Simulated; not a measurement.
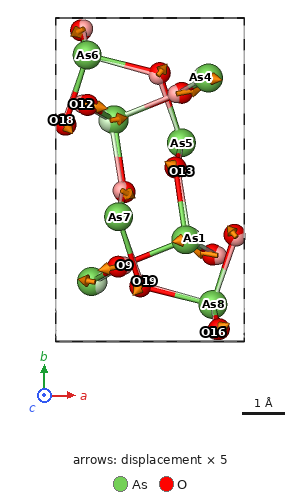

This is a relaxation of crystalline As2O3 (set up in P2_1/c). The starting structure is drawn faded, the final one solid; orange arrows show the displacements, 5 times their true length.

The picture is a ball-and-stick view of the reduced cell, seen along the c axis. Lengths and directions refer to the drawn axes.

Level of theory: DFT, PBE, plane-wave PAW, default files, scalar-relativistic. Settings: plane-wave cutoff 420 eV; k-point mesh 4 × 5 × 3; occupations fermi dirac; smearing width 0.02 eV; no spin polarisation; atoms relaxed in a fixed cell; force threshold 0.02 eV/Å; at most 60 steps.

What happened in the run?

Answer. After 4 geometry steps the energy has fallen by 21.5 meV per atom. Largest force component: 1.2 eV/Å at the start, 0.016 eV/Å at the end. The largest moves, 0.14 Å, are those of O atoms. By element the largest moves are O 0.14 Å, As 0.10 Å. The cell doesn't change. Among the contacts that change: As–O 1.800 → 1.849 Å, As–O 1.790 → 1.834 Å, As–O 1.770 → 1.813 Å. Bond angles that change, for instance: As–O–As 124.0° → 120.5°, As–O–As 123.6° → 120.4°, As–O–As 128.4° → 125.6°. The space group stays P2_1/c (No. 14).

The run behind this (20 atoms in its input) took 3.5 min of wall time on one thread of Intel Xeon Platinum 8488C (Sapphire Rapids). The command was `dft run input.yaml --threads 1 --pin off --max-ram 3072MiB --backend cpu --events-out ev --progress --plain --runs-dir out`. The host was shared, and the program was a development build.
